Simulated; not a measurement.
Cell and atoms:

```yaml
crystal:
  lattice:
    - [3.99910, 0.00000, 0.00000]
    - [0.00000, 3.99910, 0.00000]
    - [0.00000, 0.00000, 3.99910]
  atoms:
    - { symbol: W, position: [0.00000, 0.00000, 0.00000] }
    - { symbol: W, position: [0.00000, 0.50000, 0.50000] }
    - { symbol: W, position: [0.50000, 0.00000, 0.50000] }
    - { symbol: W, position: [0.50000, 0.50000, 0.00000] }
```

Interpret the file: composition, symmetry and coordination.

The element is tungsten. The atoms follow space group Fm-3m (No. 225); the Bravais lattice is face-centred cubic. This arrangement goes by the name face-centred cubic (Cu type). The cell holds four atoms. Each W atom is coordinated by twelve W in a cuboctahedral arrangement at 2.83 Å. The bonds build a three-dimensional framework.

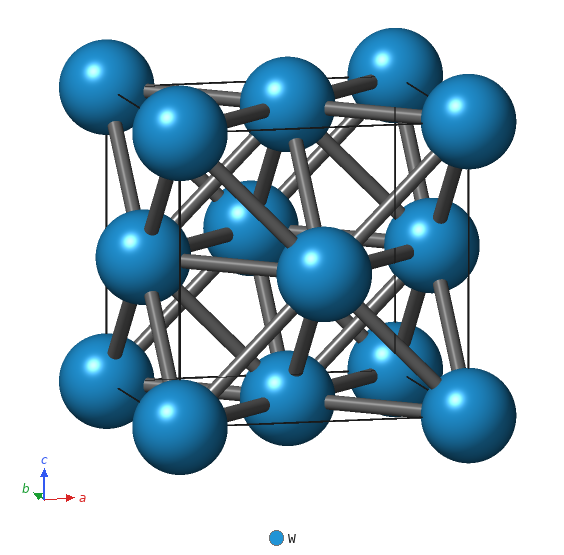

Structure drawing (ball-and-stick), viewed slightly off an axis. The edges of the conventional unit cell are marked.

The initial geometry was a structure as deposited in the Crystallography Open Database. The cell was then strained or its atoms displaced on purpose. A calculation with the program used it as input.

Timing: the PBEsol single point behind this took 5.2 s (wall time) on one thread of Intel Xeon at 2.5 GHz (Skylake/Cascade Lake), with a peak memory of 0.35 GiB. The command was `dft run input.yaml --threads 1 --pin off --max-ram 2560MiB --backend cpu --events-out ev --progress --plain --runs-dir out`. The host was shared, so the time is rough. The program was a development build.
